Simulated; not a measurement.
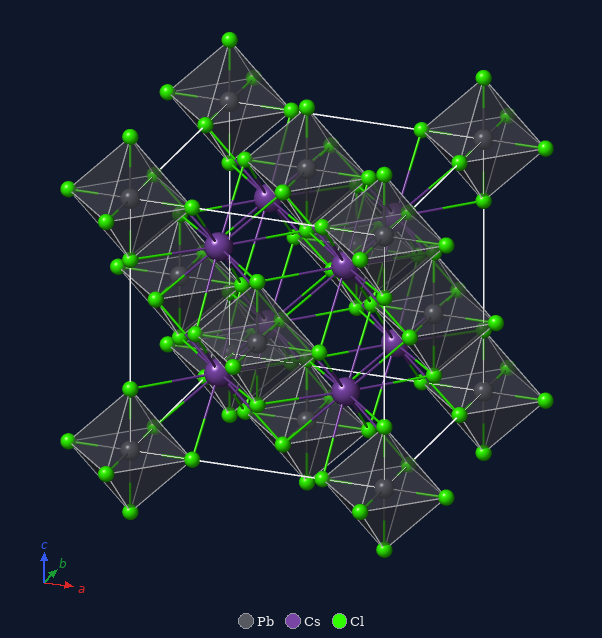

The image is a polyhedral drawing of a crystal, viewed from a general direction. The parallelepiped is the conventional unit cell. Some atoms of the next cells are drawn as well. Cell: a = 10.434 Å, b = 10.434 Å, c = 10.434 Å, α = 90.00°, β = 90.00°, γ = 90.00°.

What structure is drawn here?

The compound is Cs₂PbCl₆. The symmetry is that of Fm-3m (No. 225), on a face-centred cubic lattice. With Z = 4, the cell contains 8 Cs, 4 Pb, 24 Cl. The polyhedra are PbCl6 octahedra; they share no atoms with one another. Pb is linked to six Cl in an octahedral arrangement at about 2.5 Å. About every Cs there are twelve Cl in a cuboctahedral arrangement at about 3.7 Å. The neighbours of Cl are four Cs and one Pb in a distorted square pyramidal arrangement (about 3.7 Å to Cs, 2.5 Å to Pb). With all bonds counted the structure is a three-dimensional framework. Leaving out the bonds to Cs, what remains is separate PbCl6 groups.

Origin of the cell: a structure as deposited in the Crystallography Open Database, scaled to 102.2 % of the listed volume. What is shown is the relaxed result from the program, DFT, PAW plane waves, PBEsol.

Time and hardware: the run behind this (9 atoms in its input) took 38 s on 2 threads of Intel Xeon Platinum 8488C (Sapphire Rapids). The command was `dft run input.yaml --threads 2 --pin off --max-ram 3584MiB --backend cpu --events-out ev --progress --plain --runs-dir out`. The host was shared, so the time is rough. The program was a development build.
